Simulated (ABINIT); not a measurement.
## Electronic-structure run, with input and output: In₂O₃ (part 4 of 4)

Continued. System: In₂O₃ (10 atoms in the cell). Method: Kohn-Sham DFT of a periodic cell, PBEsol, JTH PAW PBE v2.0, no spin polarisation (ABINIT 10.8.3); cutoff 625.86 eV, 5×5×5 k-mesh, fermi-dirac of 0.05 eV. The structure derives from an entry of the Crystallography Open Database.

Geometry of the input (Å; fractional positions):
```
2.7435  1.5840  4.8367
-2.7435  1.5840  4.8367
0.0000  -3.1679  4.8367
In 0.8573  0.8573  0.8573
In 0.6427  0.6427  0.6427
In 0.1427  0.1427  0.1427
In 0.3573  0.3573  0.3573
O  0.0480  0.7500  0.4520
O  0.7500  0.4520  0.0480
O  0.4520  0.0480  0.7500
O  0.9520  0.2500  0.5480
O  0.2500  0.5480  0.9520
O  0.5480  0.9520  0.2500
```

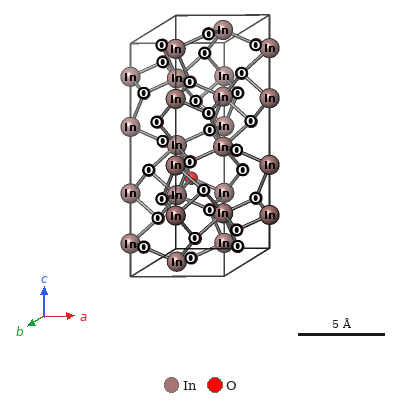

The input geometry (ball-and-stick view of the cell 3 times as large as that of the calculation, set on its symmetry axes, seen at an oblique angle). An atom can appear more than once, as a periodic image.

The program's output, continued:
```
  4.3765E-01  4.3765E-01  4.9551E-01  4.9551E-01  5.4111E-01  5.4111E-01
  5.6480E-01  5.6480E-01  6.1106E-01  6.1333E-01  6.1939E-01

--- !ResultsGS
iteration_state: {dtset: 2, }
comment   : Summary of ground state results
lattice_vectors:
- [  5.1844636,   2.9932515,   9.1399754, ]
- [ -5.1844636,   2.9932515,   9.1399754, ]
- [  0.0000000,  -5.9865029,   9.1399754, ]
lattice_lengths: [  10.92600,   10.92600,   10.92600, ]
lattice_angles: [ 56.655,  56.655,  56.655, ] # degrees, (23, 13, 12)
lattice_volume:   8.5102695E+02
convergence: {deltae:  0.000E+00, res2:  0.000E+00, residm:  9.947E-12, diffor:  0.000E+00, }
etotal    :  -3.28861794E+02
entropy   :   0.00000000E+00
fermie    :   1.84126251E-01
cartesian_stress_tensor: null
pressure_GPa: null
xred      :
- [  8.5731E-01,   8.5731E-01,   8.5731E-01, In]
- [  6.4269E-01,   6.4269E-01,   6.4269E-01, In]
- [  1.4269E-01,   1.4269E-01,   1.4269E-01, In]
- [  3.5731E-01,   3.5731E-01,   3.5731E-01, In]
- [  4.8000E-02,   7.5000E-01,   4.5200E-01,  O]
- [  7.5000E-01,   4.5200E-01,   4.8000E-02,  O]
- [  4.5200E-01,   4.8000E-02,   7.5000E-01,  O]
- [  9.5200E-01,   2.5000E-01,   5.4800E-01,  O]
- [  2.5000E-01,   5.4800E-01,   9.5200E-01,  O]
- [  5.4800E-01,   9.5200E-01,   2.5000E-01,  O]
cartesian_forces: null
force_length_stats: {min: null, max: null, mean: null, }
...

 Integrated electronic density in atomic spheres:
 ------------------------------------------------
 Atom  Sphere_radius  Integrated_density
    1        2.50645         11.25375721
    2        2.50645         11.25375721
    3        2.50645         11.25375721
    4        2.50645         11.25375721
    5        1.41465          4.52058240
    6        1.41465          4.52058240
    7        1.41465          4.52058240
    8        1.41465          4.52058240
    9        1.41465          4.52058240
   10        1.41465          4.52058240

================================================================================

 ----iterations are completed or convergence reached----

 Mean square residual over all n,k,spin=   50.741E-13; max=  99.474E-13
 reduced coordinates (array xred) for   10 atoms
       0.857310000000      0.857310000000      0.857310000000
       0.642690000000      0.642690000000      0.642690000000
       0.142690000000      0.142690000000      0.142690000000
       0.357310000000      0.357310000000      0.357310000000
       0.048000000000      0.750000000000      0.452000000000
       0.750000000000      0.452000000000      0.048000000000
       0.452000000000      0.048000000000      0.750000000000
       0.952000000000      0.250000000000      0.548000000000
       0.250000000000      0.548000000000      0.952000000000
       0.548000000000      0.952000000000      0.250000000000

 cartesian coordinates (angstrom) at end:
    1     -0.00000000000000    -0.00000000000000    12.43956810008573
    2      0.00000000000000    -0.00000000000000     9.32543190006427
    3     -0.00000000000000    -0.00000000000000     2.07043190001427
    4     -0.00000000000000    -0.00000000000000     5.18456810003573
    5     -1.92593700000000    -0.16789980913100     6.04583333337500
    6      0.81756300000000     1.75186027263100     6.04583333337500
    7      1.10837400000000    -1.58396046350000     6.04583333337500
    8      1.92593700000000     0.16789980913100     8.46416666672500
    9     -0.81756300000000    -1.75186027263100     8.46416666672500
   10     -1.10837400000000     1.58396046350000     8.46416666672500
 length scales=  1.889726125908  1.889726125908  1.889726125908 bohr
              =  1.000000000000  1.000000000000  1.000000000000 angstroms
 Eigenvalues (   eV  ) for nkpt=  15  k points:
 kpt#   1, nband= 59, wtk=  1.00000, kpt=  0.0000  0.0000  0.0000 (reduced coord)
 -13.28448  -12.36309  -12.36309  -12.14791  -12.14791  -12.05388   -7.94824   -7.94824
  -7.78863   -7.78863   -7.78075   -7.65533   -7.62699   -7.62699   -7.57711   -7.57711
  -7.52048   -7.52048   -7.40969   -7.39806   -7.39806   -7.38747   -7.09277   -7.09277
  -6.35932   -6.35932   -1.41768   -1.04004    0.20605    0.20605    0.95948    1.23606
   1.64651    1.64651    1.76510    3.53226    3.53226    3.83340    3.94753    3.94753
   4.05389    4.05389    4.29761    4.29761    5.51098    9.79349   10.52355   11.59668
  13.40973   13.40973   13.43274   13.72313   14.13282   14.13282   14.70318   15.02840
  15.02840   16.44878   16.45100
 kpt#   2, nband= 59, wtk=  1.00000, kpt=  0.0625  0.0000  0.0000 (reduced coord)
 -13.27309  -12.36193  -12.36100  -12.15762  -12.15035  -12.05821   -7.94508   -7.94392
  -7.79479   -7.79018   -7.77461   -7.66122   -7.62519   -7.62033   -7.57978   -7.57697
  -7.52460   -7.52071   -7.40126   -7.39788   -7.39559   -7.38982   -7.09659   -7.09045
  -6.37819   -6.36443   -1.40165   -1.04604    0.14256    0.26864    0.90061    1.33969
   1.55749    1.72261    1.89088    3.38508    3.51989    3.76126    3.89509    3.92444
   4.06818    4.11683    4.25673    4.28582    5.68058    9.84682   10.49942   11.55455
  13.02984   13.37003   13.63654   13.69688   14.25196   14.31294   14.69279   15.02073
  15.03210   16.45926   16.51543
 kpt#   3, nband= 59, wtk=  1.00000, kpt=  0.1250  0.0000  0.0000 (reduced coord)
 -13.23937  -12.35841  -12.35472  -12.18680  -12.15756  -12.07046   -7.93667   -7.93092
  -7.80381   -7.79385   -7.76614   -7.66823   -7.61966   -7.61334   -7.58797   -7.57679
  -7.53200   -7.52076   -7.41232   -7.39671   -7.39394   -7.35724   -7.10824   -7.08356
  -6.43167   -6.38070   -1.35162   -1.05539   -0.00584    0.43934    0.80826    1.47284
   1.55978    1.90568    2.08655    3.02735    3.47245    3.59989    3.83779    3.87163
   4.09360    4.15520    4.18116    4.25189    6.08221    9.99164   10.43471   11.43192
  12.62795   13.14483   13.72910   13.77834   14.56523   14.58394   14.67162   15.01634
  15.04514   16.48544   16.71012
 kpt#   4, nband= 59, wtk=  1.00000, kpt=  0.1875  0.0000  0.0000 (reduced coord)
 -13.18468  -12.35258  -12.34427  -12.23496  -12.16927  -12.08919   -7.92568   -7.90960
  -7.81315   -7.79681   -7.75835   -7.67301   -7.61193   -7.60915   -7.60021   -7.58335
  -7.53405   -7.51977   -7.42932   -7.39763   -7.39517   -7.29945   -7.12818   -7.07231
  -6.51101   -6.41028   -1.26406   -1.05233   -0.18073    0.67722    0.74068    1.44776
   1.81249    2.11700    2.29998    2.61582    3.36150    3.39901    3.80355    3.80970
   4.02762    4.09458    4.12831    4.28958    6.58176   10.18248   10.34595   11.23741
  12.26942   12.89945   13.76347   13.92550   14.61440   14.74710   14.84702   15.11949
  15.14809   16.46314   16.64648
 kpt#   5, nband= 59, wtk=  1.00000, kpt=  0.2500  0.0000  0.0000 (reduced coord)
 -13.11125  -12.34654  -12.32971  -12.29847  -12.18491  -12.11296   -7.91496   -7.88298
  -7.82033   -7.79568   -7.75096   -7.67926   -7.62156   -7.60161   -7.59900   -7.59815
  -7.53129   -7.51693   -7.44710   -7.40015   -7.39312   -7.23138   -7.15331   -7.05692
  -6.60342   -6.45522   -1.14612   -1.01652   -0.35246    0.70563    0.92593    1.51262
   1.97235    2.12991    2.48724    2.50646    3.18069    3.21322    3.75570    3.76817
   3.91926    3.93480    4.15454    4.32274    7.11751   10.24970   10.33774   10.98014
  12.02686   12.71769   13.69945   14.12690   14.57784   14.66503   14.88893   15.32797
  15.51352   16.37853   16.58198
 kpt#   6, nband= 59, wtk=  1.00000, kpt=  0.3125  0.0000  0.0000 (reduced coord)
 -13.02208  -12.39045  -12.32479  -12.31127  -12.20361  -12.14039   -7.90609   -7.86498
  -7.81334   -7.78845   -7.74210   -7.68793   -7.64177   -7.62046   -7.59200   -7.58800
  -7.52968   -7.50970   -7.46115   -7.40025   -7.39074   -7.21955   -7.12370   -7.03747
  -6.69416   -6.51618   -1.05597   -0.88504   -0.50885    0.67183    1.12594    1.68160
   1.69617    2.21141    2.62631    2.69700    3.03329    3.11156    3.70366    3.72210
   3.73174    3.82029    4.18040    4.33210    7.66276   10.16207   10.34240   10.68186
  11.99417   12.62239   13.59621   14.27491   14.42444   14.55708   14.90586   15.51267
  15.88645   16.32452   16.60012
 kpt#   7, nband= 59, wtk=  1.00000, kpt=  0.3750  0.0000  0.0000 (reduced coord)
 -12.92089  -12.48394  -12.31148  -12.28964  -12.22395  -12.17005   -7.89894   -7.86746
  -7.78591   -7.77528   -7.72823   -7.69772   -7.66442   -7.64180   -7.58967   -7.57467
  -7.53068   -7.50183   -7.46297   -7.39762   -7.38883   -7.27066   -7.04030   -7.01401
  -6.76789   -6.59152   -0.99762   -0.65488   -0.64525    0.54955    1.27545    1.46590
   1.94382    2.18253    2.53717    2.92037    3.10622    3.13623    3.50909    3.62796
   3.66009    3.72749    4.20668    4.32135    8.20329   10.10216   10.10783   10.43006
  12.17280   12.61048   13.46881   14.03440   14.43062   14.55613   14.94597   15.49958
  16.20262   16.42733   16.73224
 kpt#   8, nband= 59, wtk=  1.00000, kpt=  0.4375  0.0000  0.0000 (reduced coord)
 -12.81191  -12.58884  -12.29380  -12.26907  -12.24094  -12.20027   -7.89228   -7.87623
  -7.76145   -7.75920   -7.70665   -7.70652   -7.68757   -7.66197   -7.58497   -7.56859
  -7.52953   -7.50789   -7.43761   -7.39352   -7.38848   -7.33236   -6.98737   -6.97246
  -6.80100   -6.67647   -0.93380   -0.76060   -0.36840    0.28385    1.39814    1.43828
   2.05128    2.07079    2.55223    3.03161    3.18836    3.26315    3.39585    3.50958
   3.58327    3.63930    4.23513    4.29694    8.72944    9.70234   10.09065   10.25827
  12.44244   12.64708   13.36351   13.66877   14.50476   14.55979   15.03027   15.34357
  16.43627   16.55016   17.01728
 kpt#   9, nband= 59, wtk=  1.00000, kpt=  0.5000  0.0000  0.0000 (reduced coord)
 -12.69969  -12.69969  -12.27498  -12.27498  -12.22861  -12.22861   -7.88488   -7.88488
  -7.75094   -7.75094   -7.70585   -7.70585   -7.68240   -7.68240   -7.57520   -7.57520
  -7.52017   -7.52017   -7.39343   -7.39343   -7.38803   -7.38803   -6.96344   -6.96344
  -6.75902   -6.75902   -0.85599   -0.85599   -0.04535   -0.04535    1.46100    1.46100
   2.01062    2.01062    2.80107    2.80107    3.35198    3.35198    3.39092    3.39092
   3.55909    3.55909    4.26616    4.26616    9.23281    9.23281   10.14228   10.14228
  12.63332   12.63332   13.40120   13.40120   14.54658   14.54658   15.16849   15.16849
  16.55935   16.55938   17.41068
 kpt#  10, nband= 59, wtk=  1.00000, kpt=  0.5000  0.0397 -0.0397 (reduced coord)
 -12.69772  -12.69772  -12.28521  -12.28521  -12.21839  -12.21839   -7.88566   -7.88566
  -7.75400   -7.75400   -7.70389   -7.70389   -7.68945   -7.68945   -7.57530   -7.57530
  -7.52588   -7.52588   -7.39117   -7.39117   -7.38174   -7.38174   -6.96594   -6.96594
  -6.75835   -6.75835   -0.82164   -0.82164   -0.04942   -0.04942    1.45736    1.45736
   1.98277    1.98277    2.75226    2.75226    3.31656    3.31656    3.41427    3.41427
   3.63525    3.63525    4.26164    4.26164    9.24672    9.24672   10.15166   10.15166
  12.55571   12.55571   13.45472   13.45472   14.54926   14.54926   15.12486   15.12486
  16.60675   16.60738   17.41009
 kpt#  11, nband= 59, wtk=  1.00000, kpt=  0.5000  0.0794 -0.0794 (reduced coord)
 -12.69230  -12.69230  -12.30406  -12.30406  -12.19965  -12.19965   -7.88769   -7.88769
  -7.76116   -7.76116   -7.71366   -7.71366   -7.69509   -7.69509   -7.57481   -7.57481
  -7.53534   -7.53534   -7.38683   -7.38683   -7.36767   -7.36767   -6.98669   -6.98669
  -6.74372   -6.74372   -0.72570   -0.72570   -0.06016   -0.06016    1.45097    1.45097
   1.89280    1.89280    2.67674    2.67674    3.24187    3.24187    3.45144    3.45144
   3.79553    3.79553    4.24732    4.24732    9.29215    9.29215   10.17539   10.17539
  12.38307   12.38307   13.55356   13.55356   14.56444   14.56444   15.03394   15.03394
  16.69053   16.69088   17.41379
 kpt#  12, nband= 59, wtk=  1.00000, kpt=  0.5000  0.1191 -0.1191 (reduced coord)
 -12.68478  -12.68478  -12.32268  -12.32268  -12.18129  -12.18129   -7.89017   -7.89017
  -7.77094   -7.77094   -7.73530   -7.73530   -7.69503   -7.69503   -7.57225   -7.57225
  -7.53828   -7.53828   -7.38069   -7.38069   -7.35569   -7.35569   -7.04027   -7.04027
  -6.70143   -6.70143   -0.59079   -0.59079   -0.07043   -0.07043    1.44504    1.44504
   1.75802    1.75802    2.63488    2.63488    3.15347    3.15347    3.48317    3.48317
   3.95173    3.95173    4.22292    4.22292    9.37862    9.37862   10.20063   10.20063
  12.19523   12.19523   13.61732   13.61732   14.60212   14.60212   14.97025   14.97025
  16.72555   16.72595   17.39517
 kpt#  13, nband= 59, wtk=  1.00000, kpt=  0.5000  0.1588 -0.1588 (reduced coord)
 -12.67715  -12.67715  -12.33812  -12.33812  -12.16633  -12.16633   -7.89186   -7.89186
  -7.78235   -7.78235   -7.75034   -7.75034   -7.70075   -7.70075   -7.56650   -7.56650
  -7.53087   -7.53087   -7.37352   -7.37352   -7.35145   -7.35145   -7.11629   -7.11629
  -6.64076   -6.64076   -0.46120   -0.46120   -0.05867   -0.05867    1.40944    1.40944
   1.65761    1.65761    2.61380    2.61380    3.06702    3.06702    3.50892    3.50892
   4.04813    4.04813    4.19626    4.19626    9.51576    9.51576   10.20832   10.20832
  12.03849   12.03849   13.61606   13.61606   14.64391   14.64391   15.00466   15.00466
  16.70554   16.70606   17.28583
 kpt#  14, nband= 59, wtk=  1.00000, kpt=  0.5000  0.1985 -0.1985 (reduced coord)
 -12.67160  -12.67160  -12.34865  -12.34865  -12.15649  -12.15649   -7.89137   -7.89137
  -7.79040   -7.79040   -7.75668   -7.75668   -7.71079   -7.71079   -7.55641   -7.55641
  -7.51553   -7.51553   -7.36809   -7.36809   -7.35894   -7.35894   -7.19325   -7.19325
  -6.57728   -6.57728   -0.39671   -0.39671    0.00731    0.00731    1.31299    1.31299
   1.66339    1.66339    2.58924    2.58924    3.00065    3.00065    3.52644    3.52644
   4.04689    4.04689    4.18824    4.18824    9.70054    9.70054   10.18368   10.18368
  11.93936   11.93936   13.56270   13.56270   14.67556   14.67556   15.15561   15.15561
  16.66714   16.66835   17.08704
 kpt#  15, nband= 59, wtk=  1.00000, kpt=  0.5000  0.2382 -0.2382 (reduced coord)
 -12.66986  -12.66986  -12.35315  -12.35315  -12.15284  -12.15284   -7.88780   -7.88780
  -7.79564   -7.79564   -7.75184   -7.75184   -7.72081   -7.72081   -7.54237   -7.54237
  -7.49924   -7.49924   -7.39503   -7.39503   -7.35448   -7.35448   -7.24703   -7.24703
  -6.52338   -6.52338   -0.40460   -0.40460    0.10754    0.10754    1.22356    1.22356
   1.72455    1.72455    2.54861    2.54861    2.97562    2.97562    3.52847    3.52847
   3.98063    3.98063    4.17720    4.17720    9.85324    9.85324   10.18407   10.18407
  11.90915   11.90915   13.48357   13.48357   14.72424   14.72424   15.36908   15.36908
  16.62783   16.68968   16.85441

== END DATASET(S) ==============================================================
================================================================================

 -outvars: echo values of variables after computation  --------
            acell      1.8897261259E+00  1.8897261259E+00  1.8897261259E+00 Bohr
           etotal1    -3.2886179429E+02
            fcart1    -6.3002725070E-20  3.2547192713E-19 -9.3930070520E-04
                      -2.1888983978E-19  8.8820282812E-20  9.3930070520E-04
                       5.6830565203E-20  8.8820282812E-20  9.3930070520E-04
                       4.5417492179E-20 -1.6931152382E-19 -9.3930070520E-04
                      -1.4679956753E-03 -2.5426430950E-03 -1.9921602728E-20
                      -1.4679956753E-03  2.5426430950E-03 -1.0482146975E-19
                       2.9359913506E-03 -9.0209594130E-21  4.3343465131E-20
                       1.4679956753E-03  2.5426430950E-03  8.4973732889E-20
                       1.4679956753E-03 -2.5426430950E-03  6.1453382658E-20
                      -2.9359913506E-03 -7.1470284471E-20  2.1708665972E-20
            rprim      2.7435000000E+00  1.5839604635E+00  4.8366666667E+00
                      -2.7435000000E+00  1.5839604635E+00  4.8366666667E+00
                       0.0000000000E+00 -3.1679209270E+00  4.8366666667E+00
           strten1    -6.5133880867E-05 -6.5133880435E-05 -3.5167462997E-05
                       0.0000000000E+00  0.0000000000E+00  0.0000000000E+00
           xangst     -1.3056533658E-16 -7.4681224912E-18  1.2439568100E+01
                       6.0977539071E-17 -1.1082578078E-16  9.3254319001E+00
                      -2.8289131024E-17 -2.1708874017E-17  2.0704319000E+00
                      -1.3064391925E-17 -7.4681224912E-18  5.1845681000E+00
                      -1.9259370000E+00 -1.6789980913E-01  6.0458333334E+00
                       8.1756300000E-01  1.7518602726E+00  6.0458333334E+00
                       1.1083740000E+00 -1.5839604635E+00  6.0458333334E+00
                       1.9259370000E+00  1.6789980913E-01  8.4641666667E+00
                      -8.1756300000E-01 -1.7518602726E+00  8.4641666667E+00
                      -1.1083740000E+00  1.5839604635E+00  8.4641666667E+00
             xred      8.5731000000E-01  8.5731000000E-01  8.5731000000E-01
                       6.4269000000E-01  6.4269000000E-01  6.4269000000E-01
                       1.4269000000E-01  1.4269000000E-01  1.4269000000E-01
                       3.5731000000E-01  3.5731000000E-01  3.5731000000E-01
                       4.8000000000E-02  7.5000000000E-01  4.5200000000E-01
                       7.5000000000E-01  4.5200000000E-01  4.8000000000E-02
                       4.5200000000E-01  4.8000000000E-02  7.5000000000E-01
                       9.5200000000E-01  2.5000000000E-01  5.4800000000E-01
                       2.5000000000E-01  5.4800000000E-01  9.5200000000E-01
                       5.4800000000E-01  9.5200000000E-01  2.5000000000E-01
 Calculation completed.
```

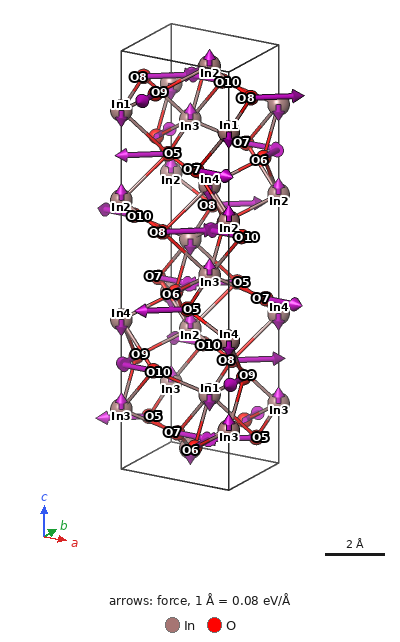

Forces on the atoms as pink arrows (ball-and-stick view of the cell 3 times as large as that of the calculation, set on its symmetry axes, seen slightly off an axis; atoms are numbered from 1 in the order of the input). The largest act on all 6 O atoms (0.15 eV/Å); all 4 In atoms (0.05 eV/Å). The geometry is not a stationary point of this energy.

Summary:

| quantity | value |
| --- | --- |
| outcome | converged |
| space group (tolerance 0.01 Å) | R-3c (167) |
| electrons treated | 88 |
| free energy | −8948.7853 eV |
| Fermi energy | 5.010 eV |
| gap on the k-point mesh | 1.18 eV |
| gap on the band path | 1.18 eV |
| pressure | 1.62 GPa |
| largest force (length of the vector) | 0.151 eV/Å |
| wall time | 7.6 min |
| peak memory | 0.31 GiB |

Hardware: one thread of Arm Neoverse V1. The host was shared with other jobs.
